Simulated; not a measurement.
# SiO₂: what the fields show

Input

```
crystal:
  lattice:
    - [4.27323262, -7.634660945, 0.0]
    - [4.27323262, 7.634660945, 0.0]
    - [0.0, 0.0, 9.62007824]
  atoms:
    - { symbol: Si, position: [0.5908821, 0.78412506, 0.34872678] }
    - { symbol: Si, position: [0.78412506, 0.5908821, 0.65127322] }
    - { symbol: Si, position: [0.71587494, 0.9091179, 0.65127322] }
    - { symbol: Si, position: [0.9091179, 0.71587494, 0.34872678] }
    - { symbol: Si, position: [0.4091179, 0.21587494, 0.65127322] }
    - { symbol: Si, position: [0.21587494, 0.4091179, 0.34872678] }
    - { symbol: Si, position: [0.28412506, 0.0908821, 0.34872678] }
    - { symbol: Si, position: [0.0908821, 0.28412506, 0.65127322] }
    - { symbol: Si, position: [0.56272193, 0.06272193, 0.15656032] }
    - { symbol: Si, position: [0.06272193, 0.56272193, 0.84343968] }
    - { symbol: Si, position: [0.43727807, 0.93727807, 0.84343968] }
    - { symbol: Si, position: [0.93727807, 0.43727807, 0.15656032] }
    - { symbol: O, position: [0.62370282, 0.87629718, 0.5] }
    - { symbol: O, position: [0.87629718, 0.62370282, 0.5] }
    - { symbol: O, position: [0.37629718, 0.12370282, 0.5] }
    - { symbol: O, position: [0.12370282, 0.37629718, 0.5] }
    - { symbol: O, position: [0.58611856, 0.91335382, 0.23354919] }
    - { symbol: O, position: [0.91335382, 0.58611856, 0.76645081] }
    - { symbol: O, position: [0.58664618, 0.91388144, 0.76645081] }
    - { symbol: O, position: [0.91388144, 0.58664618, 0.23354919] }
    - { symbol: O, position: [0.41388144, 0.08664618, 0.76645081] }
    - { symbol: O, position: [0.08664618, 0.41388144, 0.23354919] }
    - { symbol: O, position: [0.41335382, 0.08611856, 0.23354919] }
    - { symbol: O, position: [0.08611856, 0.41335382, 0.76645081] }
    - { symbol: O, position: [0.75, 0.75, 0.31139941] }
    - { symbol: O, position: [0.75, 0.75, 0.68860059] }
    - { symbol: O, position: [0.25, 0.25, 0.68860059] }
    - { symbol: O, position: [0.25, 0.25, 0.31139941] }
    - { symbol: O, position: [0.40369938, 0.59630062, 0.34968016] }
    - { symbol: O, position: [0.59630062, 0.40369938, 0.65031984] }
    - { symbol: O, position: [0.90369938, 0.09630062, 0.65031984] }
    - { symbol: O, position: [0.09630062, 0.90369938, 0.34968016] }
    - { symbol: O, position: [0.75, 0.25, 0.15710868] }
    - { symbol: O, position: [0.25, 0.75, 0.84289132] }
    - { symbol: O, position: [0.5, 0.0, 0.0] }
    - { symbol: O, position: [0.0, 0.5, 0.0] }
kpoints:
  mp_grid: { grid: [3, 3, 2] }
scf:
  occupations: { method: fermi_dirac, width: 0.02 }
hamiltonian:
  xc: pbe
  pseudopotentials: { kind: paw }
output:
  forces: true
  stress: true
  populations: true
  efg: { quadrupole_moments_barn: { O: -0.02558 }, contact_densities: true }
  write_density: true
  write_potential: true
  elf: true
  volumetric_format: npy
```

Command:

```sh
dft run input.yaml --threads 1 --pin off --max-ram 2560MiB --backend cpu --events-out ev --progress --plain --runs-dir out
```

Below, planes, directions and counts refer to the conventional cell (a = 8.55 Å, b = 15.27 Å, c = 9.62 Å, α = 90.00°, β = 90.00°, γ = 90.00°).

Space group Cmme; a cell that goes back to a database of computed crystals (as listed there, or changed since), not necessarily the ambient phase; computed pressure about 4 GPa in this cell.

All numbers below come from an electronic-structure code, DFT, PBE, plane-wave PAW, default files, scalar-relativistic.

In a PAW calculation such maps are meaningful between the atoms, not at the nuclei.

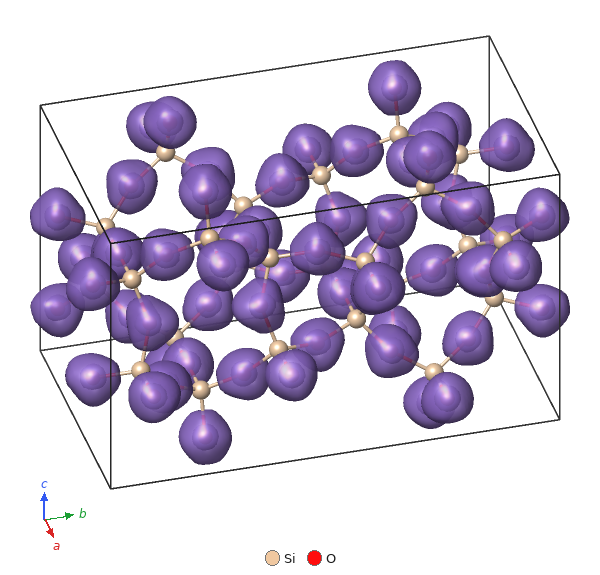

Figure 1. Isosurface of the ELF at 0.75 (purple), seen at an oblique angle. Core shells and regions of very low density are left out. Sticks mark near contacts.

Q: Describe the localisation domains.

A: The ELF exceeds this value in 44 regions on O in which the atom's valence shell and bonds are merged and four regions wrapped around O (the valence shell of each), counted in one cell of 72 atoms. Any copies at cell faces, edges or corners count once. Along the contacts the grid gives the following. Si–O (1.60 Å): the ELF peaks at about 0.85 between the atoms (a shared but strongly polarised pair).

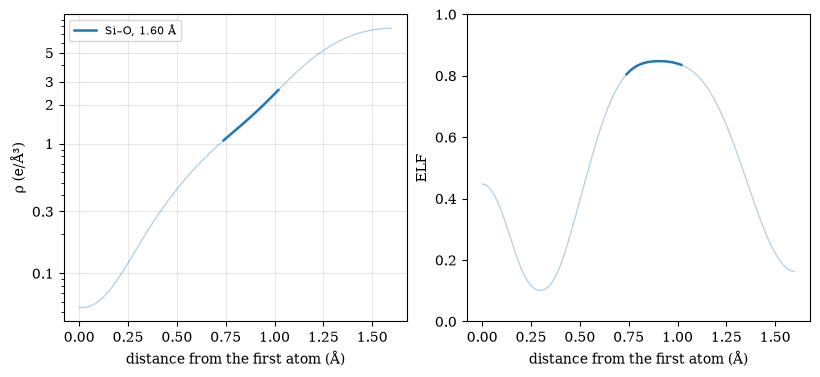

Figure 2. Valence electron density and ELF along straight lines between neighbouring atoms. Thin, pale parts lie inside the atomic spheres.

Q: What can be read from the curves?

A: Si–O (1.60 Å): ρ at the midpoint is about 1.3 e/Å³; the ELF peaks at about 0.85 between the atoms (a polar covalent bond).

Q: Metal or insulator at this level of theory?

A: It is gapped, with a Kohn–Sham gap of 5.6 eV on the k-point mesh, an upper bound to the gap of this method.

Cost: the run behind this (36 atoms in its input) needed 91 s of wall time on one thread of Intel Xeon Platinum 8375C (Ice Lake). The host was shared, so the time is rough. The program was a development build.
